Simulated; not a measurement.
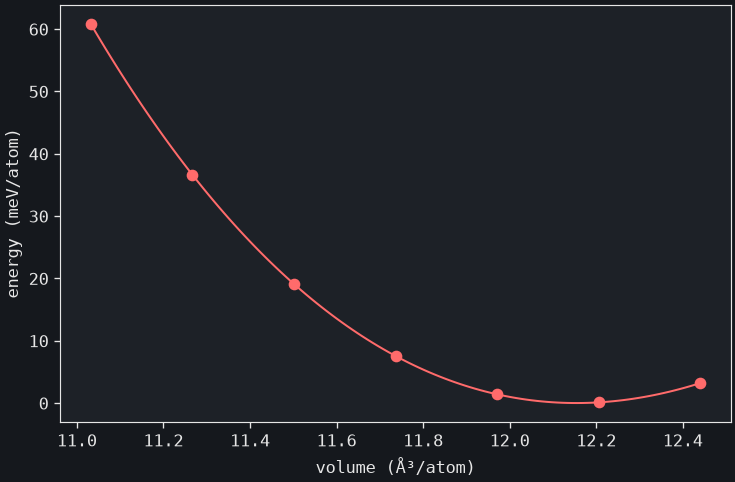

The picture above shows the energy against volume.

How it was computed, with an electronic-structure code: plane-wave DFT, collinear spins; energies at scaled volumes of the given cell, shape and fractions fixed, counted from the fit's minimum, third-order Birch-Murnaghan fit. Level: PBE, collinear spin.

Question: For which of these solids was it computed?
A. CaNi₂As₂, I4/mmm (No. 139)
B. AlNi, Cmmm (No. 65)
C. MnPt₃, Pm-3m (No. 221)

Answer: B, AlNi: energy from 0.11 meV/atom to 60.85 meV/atom, V0 12.15 Å³/atom, B0 158 GPa. The others give: CaNi₂As₂, energy from 0.24 meV/atom to 43.89 meV/atom, V0 16.81 Å³/atom, B0 98.3 GPa; MnPt₃, energy from 0.01 meV/atom to 77.01 meV/atom, V0 15.14 Å³/atom, B0 219 GPa.

For AlNi, limits of the calculation: shape and atomic fractions are frozen while scaling, which makes layered, chain and framework solids too stiff.

For CaNi₂As₂, limits of the calculation: shape and atomic fractions are frozen while scaling, which makes layered, chain and framework solids too stiff.

For MnPt₃, limits of the calculation: spin-orbit coupling left out, heavy elements.

Cost: 3 timed runs behind this (PBE equation of state; inputs of 2 to 5 atoms) took 26 s to 2.6 min of wall time each, on 1 to 2 threads of various AMD EPYC, Arm Neoverse and Intel Xeon processors. The hosts were shared, so the times are rough. The program was a development build.
